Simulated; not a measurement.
Geometry relaxation, with input and output: C

- system: C (slab, 8 atoms in the cell)
- method: DFT PBE+D3(BJ), scalar-relativistic, plane waves, PAW, no spin polarisation

The structure derives from a Materials Project entry. The input holds or restrains some coordinates. It belongs to a series of runs on one base structure; here: clean slab, lower half held.

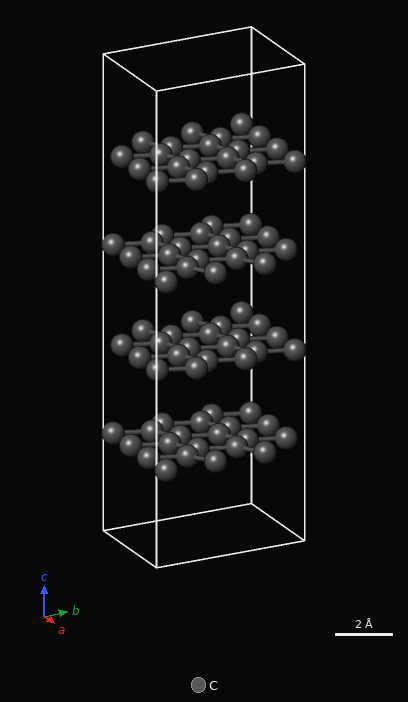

Figure 1. The structure as given in the input (ball-and-stick view of the 3 × 3 repeat of the cell, with the vacuum cut short, seen slightly off an axis). An atom can appear more than once, as a periodic image.

**Input**
```yaml
crystal:
  lattice:
    - [2.4655379958, 0.0, 0.0]
    - [-1.2327689979, 2.1341461202, 0.0]
    - [0.0, 0.0, 27.1985170553]
  atoms:
    - { symbol: C, position: [0.0833101793, 0.1666203587, 0.3125170384] }
    - { symbol: C, position: [0.4166898207, 0.8333796413, 0.3125170384] }
    - { symbol: C, position: [0.5833101793, 0.1666203587, 0.4375066911] }
    - { symbol: C, position: [0.9166898207, 0.8333796413, 0.4375066911] }
    - { symbol: C, position: [0.0833101793, 0.1666203587, 0.5624933089] }
    - { symbol: C, position: [0.4166898207, 0.8333796413, 0.5624933089] }
    - { symbol: C, position: [0.5833101793, 0.1666203587, 0.6874829616] }
    - { symbol: C, position: [0.9166898207, 0.8333796413, 0.6874829616] }
basis:
  ecutwfc: 420
kpoints:
  mp_grid: { grid: [12, 12, 1] }
hamiltonian:
  xc: pbe
  dispersion: d3bj
scf:
  occupations: { method: gaussian, width: 0.1 }
output:
  forces: true
  eigenvalues: true
  write_density: true
  write_potential: true
  elf: true
  volumetric_format: npy
relax:
  adjacent_minimum: "off"
  f_tol: 0.03
  max_steps: 70
  constraints: [{ sites: [0, 1, 2, 3] }]
efield:
  axis: 3
  dipole_correction: true
  ramp_width: 0.04
```

Machine: 2 threads of Intel Xeon @ 2.50GHz (Skylake/Cascade Lake), 189 GiB of memory available, shared host.

Command:
```bash
dft run input.yaml --threads 2 --pin off --max-ram 5120MiB --backend cpu --events-out ev --progress --plain --runs-dir out
```

**The program's output**
```
Engine: dft, x86_64-unknown-linux-gnu
Pseudopotentials: kind: paw
Pseudopotential: C, paw, valence charge 4, recommended cutoff 420 eV (normal), C.paw
Functional definition: PBE
  parameter kappa = 0.804
  parameter beta = 0.06672455060314922
  exchange = pbe_x(kappa = kappa, mu = beta*pi^2/3)
  correlation = pbe_c(beta = beta)
Crystal: 8 atoms, lattice volume = 143.114 Å³
Basis set: ecut = 420 eV, 2689 PW (Γ), exchange–correlation on 36×36×384 points (8 copies of the dense FFT grid, shifted against one another)
Bands: 24, of which v1, the nominal top of the filled ones, is band 16 counted from 1 (15 counted from 0)
Symmetry: 4 space group operations
k-points: 43 of 144
Non-local potential: C, projectors of the file, l = 0: 2, l = 1: 2, l = 2: 1
PAW form: soft (Blöchl's): semilocal exchange-correlation on the pseudo side does not see the compensation charge
PAW one-centre angular grid: C, 110 points (default); XC on 64 Gauss nodes
Initial density: superposition of atomic densities (neutral atoms: chi_scale 0, normalization atom), corrected by the library's trained network
Initial wavefunctions: pseudopotential atomic-orbital guess
Functional: x = pbe(κ = 0.804, μ = 0.2195149727645171), c = pbe(β = 0.06672455060314922)
SCF iter   1: F=—  HF=-2008.540944 eV  |F-HF|=—  |Δ(HF+E_count)|=         —  Δρ=2.12e-3  dr2=6.36e-3  ethr=1.77e-3  p=0.000 e·Å  D=4.24e-14 V/Å  ΔV_dip=-0.00 eV  dr2_dipole=2.40e-10  V_vac-E_F(+/−)=4.48/4.48 eV  ⟨swp⟩=7.9  Hψ=5707  notcnv=0
efield: sawtooth ramp at fractional position 0.9800 (placed from the atoms, in the widest stretch of the axis that holds none; the zero of the levels goes with the place), width 0.0400; the density the first Hamiltonian is built on has a dipole p = 0.000 e·Å; the dipole correction subtracts the counter field D = 4.24e-14 V/Å, which shifts the + side's vacuum level by -0.00 eV against the − side's; the planar-averaged density in the ramp window peaks in size at 1.6e-5 e/Å³
preconditioner: auto → LDOS  [insulator: Δε(μ)=0.129 eV  Ē_g=15.215 eV  σ=0.100 eV  W_gap=0.64  n_scr=18 (ndim 8)  ℏωp=17.6 eV  f_vac=0.498  D(μ)=0.24/eV (n_scr^D=4)  ε∞_Penn≈2.3  β→1.0]
SCF iter   2: F=—  HF=-2008.543225 eV  |F-HF|=—  |Δ(HF+E_count)|=   2.28e-3  Δρ=7.86e-4  dr2=2.70e-3  ethr=1.99e-5  p=-0.000 e·Å  D=-2.34e-6 V/Å  ΔV_dip=0.00 eV  dr2_dipole=6.18e-9  V_vac-E_F(+/−)=4.20/4.20 eV  ⟨swp⟩=2.4  Hψ=2205  notcnv=0  defer=93
SCF iter   3: F=—  HF=-2008.542588 eV  |F-HF|=—  |Δ(HF+E_count)|=   6.37e-4  Δρ=3.70e-4  dr2=8.45e-4  ethr=8.43e-6  p=-0.000 e·Å  D=-6.61e-6 V/Å  ΔV_dip=0.00 eV  dr2_dipole=4.68e-9  V_vac-E_F(+/−)=4.30/4.30 eV  ⟨swp⟩=2.5  Hψ=1765  notcnv=0  defer=88
SCF iter   4: F=—  HF=-2008.542391 eV  |F-HF|=—  |Δ(HF+E_count)|=   1.97e-4  Δρ=9.81e-5  dr2=3.31e-5  ethr=2.64e-6  p=-0.000 e·Å  D=-1.08e-6 V/Å  ΔV_dip=0.00 eV  dr2_dipole=4.92e-10  V_vac-E_F(+/−)=4.28/4.28 eV  ⟨swp⟩=2.2  Hψ=1207  notcnv=0  defer=88
iter 5 did not close the SCF: its close was put off for the readings that it lacked (scf_convergence_deferred on its scf_iter line)
SCF iter   5: F=-2008.542400 eV  HF=-2008.542401 eV  |F-HF|=1.24e-6  |Δ(HF+E_count)|=   1.03e-5  Δρ=1.43e-5  dr2=1.76e-6  ethr=1.04e-7  p=-0.000 e·Å  D=-1.03e-6 V/Å  ΔV_dip=0.00 eV  dr2_dipole=4.82e-12  V_vac-E_F(+/−)=4.28/4.28 eV  ⟨swp⟩=2.1  Hψ=1411  notcnv=0  defer=91
SCF iter   6: F=-2008.542401 eV  HF=-2008.542401 eV  |F-HF|=7.20e-8  |Δ(HF+E_count)|=   1.90e-8  Δρ=4.38e-6  dr2=2.95e-8  ethr=5.51e-9  p=0.000 e·Å  D=5.12e-8 V/Å  ΔV_dip=-0.00 eV  dr2_dipole=1.45e-12  V_vac-E_F(+/−)=4.28/4.28 eV  ⟨swp⟩=17.6  Hψ=9526  notcnv=0
SCF 1 converged in 6 iterations: F = -2008.542401 eV  dr2 = 2.95e-8
  greatest PAW one-centre occupation: 0.673 electrons in one spin orbital (limit 2), on the C atom at site 3 (counted from 0), in its partial waves of l = 0
relax step   1: F+E_penalty+E_count = -2008.54240098 eV  Δ(F+E_penalty+E_count) = +0.000e0 eV  max|allowed force component| = 1.649e-3 eV/Å  Δτ_max = 0.0000 Å  (6 SCF iters, dr2 threshold 2.25e-5 eV, accepted)
Initial density: handed on by an earlier stage of this run
Initial wavefunctions: those handed on with the density
iter 1 solved again at ethr=9.02e-11 eV; its pass at ethr=3.10e-3 eV (dr2=2.89e-8 eV) is discarded
SCF iter   1: F=—  HF=-2008.542357 eV  |F-HF|=—  |Δ(HF+E_count)|=         —  Δρ=4.47e-6  dr2=2.92e-8  ethr=9.02e-11  p=0.000 e·Å  D=5.12e-8 V/Å  ΔV_dip=-0.00 eV  dr2_dipole=1.45e-12  V_vac-E_F(+/−)=4.28/4.28 eV  ⟨swp⟩=1.0  Hψ=3096  notcnv=0
efield: sawtooth ramp at fractional position 0.9800 (handed on by an earlier solve), width 0.0400; the density the first Hamiltonian is built on has a dipole p = 0.000 e·Å; the dipole correction subtracts the counter field D = 5.12e-8 V/Å, which shifts the + side's vacuum level by -0.00 eV against the − side's; the planar-averaged density in the ramp window peaks in size at 8.3e-8 e/Å³
preconditioner: auto → LDOS  [insulator: Δε(μ)=0.129 eV  Ē_g=15.191 eV  σ=0.100 eV  W_gap=0.64  n_scr=18 (ndim 8)  ℏωp=17.6 eV  f_vac=0.497  D(μ)=0.24/eV (n_scr^D=4)  ε∞_Penn≈2.3  β→1.0]
iter 2 did not close the SCF: its close was put off until two iterations running show no level that it waits for move by more than its bar (scf_convergence_deferred on its scf_iter line)
SCF iter   2: F=-2008.542401 eV  HF=-2008.542401 eV  |F-HF|=8.44e-9  |Δ(HF+E_count)|=   4.38e-5  Δρ=1.72e-6  dr2=1.57e-8  ethr=9.02e-11  p=-0.000 e·Å  D=-6.78e-8 V/Å  ΔV_dip=0.00 eV  dr2_dipole=2.20e-12  V_vac-E_F(+/−)=4.28/4.28 eV  ⟨swp⟩=13.2  Hψ=7665  notcnv=0
iter 3 did not close the SCF: its close was put off until two iterations running show no level that it waits for move by more than its bar (scf_convergence_deferred on its scf_iter line)
SCF iter   3: F=-2008.542401 eV  HF=-2008.542401 eV  |F-HF|=2.40e-9  |Δ(HF+E_count)|=   2.92e-9  Δρ=5.66e-7  dr2=3.33e-9  ethr=4.91e-11  p=0.000 e·Å  D=6.40e-8 V/Å  ΔV_dip=-0.00 eV  dr2_dipole=3.71e-13  V_vac-E_F(+/−)=4.28/4.28 eV  ⟨swp⟩=7.2  Hψ=6296  notcnv=0
SCF iter   4: F=-2008.542401 eV  HF=-2008.542401 eV  |F-HF|=1.48e-10  |Δ(HF+E_count)|=  4.05e-11  Δρ=1.49e-7  dr2=4.42e-11  ethr=1.04e-11  p=-0.000 e·Å  D=-6.20e-9 V/Å  ΔV_dip=0.00 eV  dr2_dipole=3.99e-15  V_vac-E_F(+/−)=4.28/4.28 eV  ⟨swp⟩=6.4  Hψ=5562  notcnv=0
SCF 2 converged in 4 iterations: F = -2008.542401 eV  dr2 = 4.42e-11
relax step   2: F+E_penalty+E_count = -2008.54240099 eV  Δ(F+E_penalty+E_count) = -9.871e-9 eV  max|allowed force component| = 1.694e-3 eV/Å  Δτ_max = 0.0000 Å  (4 SCF iters, accepted)
```

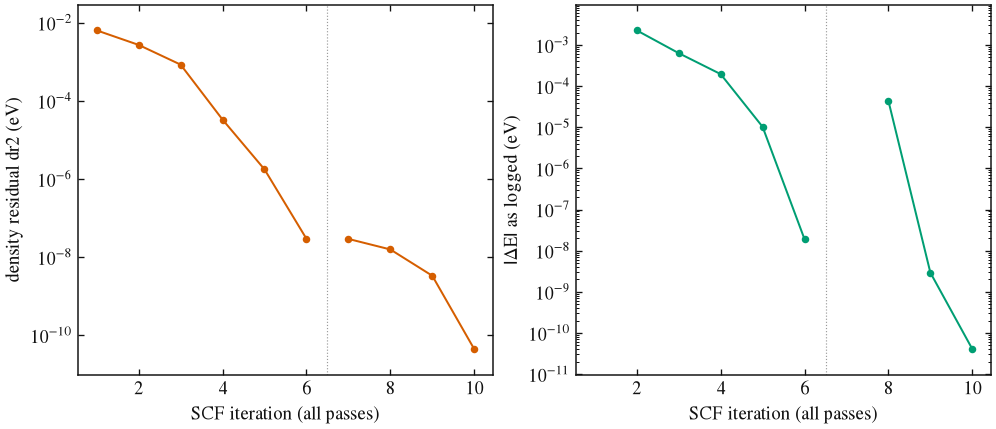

Figure 2. Convergence of the self-consistent field: density residual dr2 and size of the energy change against the SCF iteration. The dotted lines part the SCF passes of the relaxation: geometry steps, rejected trials and re-solves on a re-selected basis. The passes take 6 and 4 iterations.

```
WARN: The output density's exchange-correlation potential varies sharply where the density is thin. Do not read a vacuum level from v_tot or v_xc, or from such a field of the output density. On a cell that repeats whose density bears no net charge and no dipole along the vacuum's axis use v_es (v_loc + v_h of the components); under efield.dipole_correction with no amplitude use v_es + v_field, which holds any external_charges[].barrier, or the levels of the report's work_function block, which leave it out; under a non-zero efield.amplitude the vacuum is tilted and has no level; on a cell that repeats and bears such a dipole with no correction it is tilted too, and efield.dipole_correction with no amplitude gives each side of its ramp a level where efield: is served; in a cell that repeats whose density bears a net charge (total_charge, or a fill off its count) it is curved and has none; of a slab under crystal.periodic whose density bears no net charge use v_es, which has a level on each side, short of where the two are joined; of another it falls or rises all the way out and has none; of a slab beside external_charges read slab_vacuum_level instead, which it has where they leave it neutral. The grid or the basis barely resolves most such structure, and the values can differ between equally converged runs; as a rule a tighter scf.convergence.dr2_threshold does not remove it. Where the density itself ripples (under the LDA too) a higher basis.ecutwfc lessens it. The files hold the spikes' plane waves up to the density's cutoff. Files: v_tot_of_output_density and the like, and their columns of v_z.tsv (output.write_potential); v_xc_of_output_density and the like, and their columns of v_comp_z.tsv (output.write_potential_components). Measured: with its Gaussian average of σ = 0.25 Å subtracted twice, the exchange-correlation potential is over 0.1 eV at 4 of the grid points where the equally averaged density (valence and model cores) is under 1e-3 e/Å³, and 0.106 eV at the most among them, at an averaged density of 4.4e-8 e/Å³. See output.write_potential in the manual, Limitations
SCF converged after 4 iterations
Free energy (F): -2008.542401 eV
Harris-Foulkes:  -2008.542401 eV  (|F-HF|=1.48e-10)
Internal energy: -2008.541223 eV  (E = F + TS)
E sigma→0 (E₀):  -2008.541812 eV
Entropy (-TS):   -0.001178 eV (-0.147 meV/atom)
Fermi energy:    1.284638 eV
Dipole field:    D = -0.000000 V/Å  (p = -0.000000 e·Å, saw-weighted, corrected)
Work function:   Φ+ = 4.2764 eV   Φ− = 4.2764 eV
Levels:          The Fermi level and band energies are counted from a zero that moves with the ramp; work functions are not
--- Per-component energies (eV) ---
  E_band       = -251.185970
  E_kinetic    = 727.372632
  E_local      = -22276.813637  (includes V_loc(G=0)·N_el)
  E_nonlocal   = 218.432057
  E_hartree    = 10804.876523
  E_xc         = -384.042250
  E_vxc        = -475.490390  (∫ρ·V_xc dr)
  E_paw        = -794.761153  (= ΣΔE_a)
  E_vpaw       = -54.439322  (= ΣTr[D̂ρ^β])
  E_aug_tail   = 0.000062  (compensation charges beyond the density's cutoff)
  E_efield     = 0.000000  (sawtooth field / dipole correction)
  E_vefield    = 0.000000  (∫n·V_field dr)
  E_ewald      = 9697.482224
  E_disp       = -1.087681  (pairwise vdW)
  E_smearing   = -0.001178  (= −TS)
  E_closure    = -0.000000  (closes the sum)
  Σ components = -2008.542401   (vs F -2008.542401, Δ=0.00e0)
--- Forces (eV/Å), atoms counted from 1 ---
  atom   1  C      0.00000000     0.00106745     0.00149490
  atom   2  C      0.00000000    -0.00106745     0.00149490
  atom   3  C      0.00000000     0.00111451    -0.00169426
  atom   4  C      0.00000000    -0.00111451    -0.00169426
  atom   5  C      0.00000000     0.00111439     0.00169417
  atom   6  C      0.00000000    -0.00111439     0.00169417
  atom   7  C      0.00000000     0.00106755    -0.00149508
  atom   8  C      0.00000000    -0.00106755    -0.00149508
  max |Σ_I F_I| component: 5.36e-7 eV/Å
--- Band table (eV; the first three rows and the last of 43) ---
  k-point 0: bands = ["-18.3370", "-18.2732", "-18.1893", "-18.1176", "-7.0322", "-6.6164", "-6.0559", "-5.5528", "-1.7531", "-1.7492", "-1.7396", "-1.7393", "-1.7373", "-1.7311", "-1.7258", "-1.7252", "4.8037", "4.9087", "5.7682", "6.3915", "6.6718", "8.0931", "8.1534", "9.6045"]
  k-point 1: bands = ["-18.1718", "-18.1087", "-18.0256", "-17.9546", "-6.8322", "-6.4186", "-5.8615", "-5.3618", "-2.3952", "-2.3927", "-2.3828", "-2.3732", "-2.0939", "-2.0892", "-2.0767", "-2.0640", "5.0244", "5.1307", "5.9903", "6.5992", "6.8927", "8.2897", "8.3697", "9.6896"]
  k-point 2: bands = ["-17.6779", "-17.6168", "-17.5362", "-17.4672", "-6.2365", "-5.8301", "-5.2838", "-4.7948", "-4.0459", "-4.0365", "-4.0192", "-4.0026", "-2.8912", "-2.8854", "-2.8718", "-2.8580", "5.6860", "5.7959", "6.6549", "7.2232", "7.5537", "8.8654", "9.0077", "9.5769"]
  k-point 42: bands = ["-14.0246", "-13.9792", "-13.9185", "-13.8659", "-9.2874", "-9.2574", "-9.2152", "-9.1774", "-7.7032", "-7.6827", "-7.6524", "-7.6244", "-1.9619", "-1.6535", "-1.2532", "-0.9115", "3.6798", "3.9396", "4.2778", "4.5670", "10.6403", "10.7107", "11.2244", "11.9045"]
--- Relaxed structure (2 steps of the walk, 2 accepted, 0 SCFs on fresh bases) ---
  F+E_penalty+E_count = -2008.54240099 eV   max|allowed force component| = 1.694e-3 eV/Å
  atoms:
    - { symbol: C, position: [0.08331017934999999, 0.16662035869999997, 0.3125170384] }
    - { symbol: C, position: [0.41668982064999993, 0.8333796412999999, 0.3125170384] }
    - { symbol: C, position: [0.58331017935, 0.16662035869999997, 0.43750669109999996] }
    - { symbol: C, position: [0.9166898206499998, 0.8333796412999999, 0.43750669109999996] }
    - { symbol: C, position: [0.08331017934999999, 0.16662035869999997, 0.5624933088999999] }
    - { symbol: C, position: [0.41668982064999993, 0.8333796412999999, 0.5624933088999999] }
    - { symbol: C, position: [0.58331017935, 0.16662035869999997, 0.6874829615999999] }
    - { symbol: C, position: [0.9166898206499998, 0.8333796412999999, 0.6874829615999999] }
```

**Trajectory as extended XYZ (Å, eV, eV/Å), 2 frames, from step=1 to step=2**
```
8
Lattice="2.4655 0.0000 0.0000 -1.2328 2.1341 0.0000 0.0000 0.0000 27.1985" Properties=species:S:1:pos:R:3:forces:R:3 step=1 energy=-2008.54240
C     0.0000    0.3556    8.5000    0.0000   0.0011   0.0015
C     0.0000    1.7786    8.5000    0.0000  -0.0011   0.0015
C     1.2328    0.3556   11.8995    0.0000   0.0011  -0.0016
C     1.2328    1.7786   11.8995    0.0000  -0.0011  -0.0016
C     0.0000    0.3556   15.2990    0.0000   0.0011   0.0016
C     0.0000    1.7786   15.2990    0.0000  -0.0011   0.0016
C     1.2328    0.3556   18.6985    0.0000   0.0011  -0.0015
C     1.2328    1.7786   18.6985    0.0000  -0.0011  -0.0015
8
Lattice="2.4655 0.0000 0.0000 -1.2328 2.1341 0.0000 0.0000 0.0000 27.1985" Properties=species:S:1:pos:R:3:forces:R:3 step=2 energy=-2008.54240
C     0.0000    0.3556    8.5000    0.0000   0.0011   0.0015
C     0.0000    1.7786    8.5000    0.0000  -0.0011   0.0015
C     1.2328    0.3556   11.8995    0.0000   0.0011  -0.0017
C     1.2328    1.7786   11.8995    0.0000  -0.0011  -0.0017
C     0.0000    0.3556   15.2990    0.0000   0.0011   0.0017
C     0.0000    1.7786   15.2990    0.0000  -0.0011   0.0017
C     1.2328    0.3556   18.6985    0.0000   0.0011  -0.0015
C     1.2328    1.7786   18.6985    0.0000  -0.0011  -0.0015
```

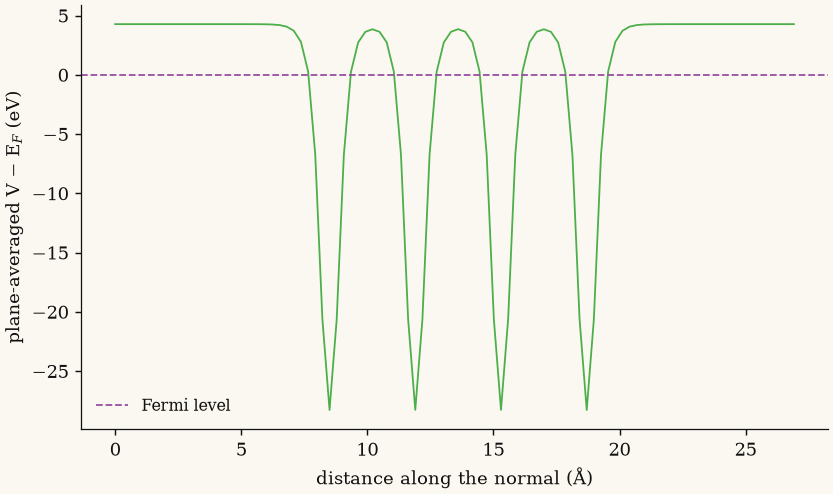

Figure 3. Plane average of the electrostatic potential energy of an electron across the cell, from the Fermi level. The vacuum level lies 4.28 eV above the Fermi level.

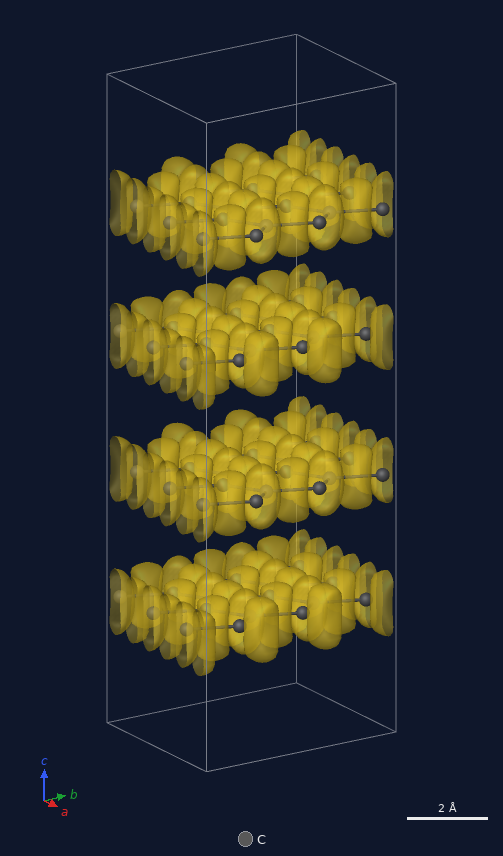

Figure 4. Isosurface of the ELF at 0.7 (yellow), seen slightly off an axis. Core shells and regions of very low density are left out. Sticks mark near contacts. The ELF exceeds this value in twelve regions between bonded C–C atoms (shared pairs), counted in one cell of 8 atoms.  Values along some short contacts: The fields are those of the smooth PAW valence density.

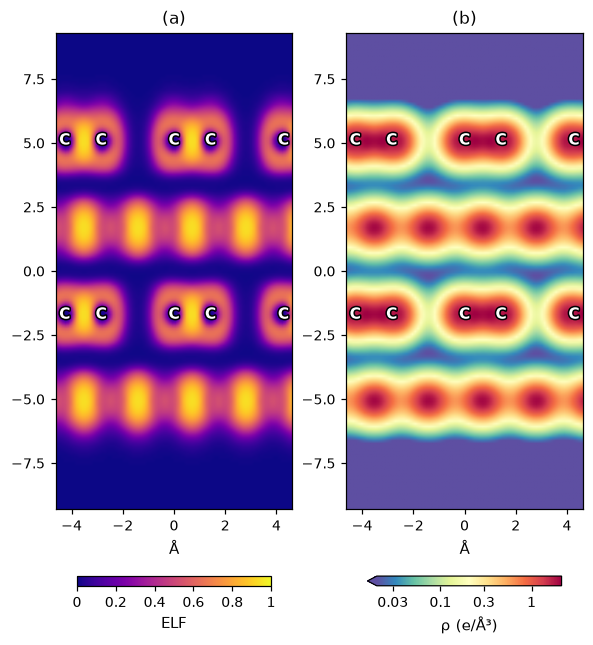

Figure 5. (a) electron localisation function; (b) valence charge density (pseudo) on the (110) plane of the calculation cell, a cut from vacuum to vacuum. Atoms in the plane: C. The density dies away to nearly zero in the vacuum.

**Summary**

| quantity | value |
| --- | --- |
| outcome | converged under the restraints of the input |
| electrons treated | 32 |
| free energy | −2008.5424 eV |
| vacuum level above the Fermi level, top face | 4.28 eV |
| vacuum level above the Fermi level, bottom face | 4.28 eV |
| Fermi energy | 1.285 eV |
| gap on the k-point mesh | 0.13 eV |
| final volume | 143.11 Å³ |
| vacuum level above the Fermi level (upper face) | 4.28 eV |
| largest force (length of the vector) at the end, held atoms and coordinates included | 0.002 eV/Å |
| wall time | 29 s (CPU time 56 s) |
| peak memory | 0.46 GiB |

**Remarks**

The program warns: the exchange-correlation potential is rough where the density is thin.
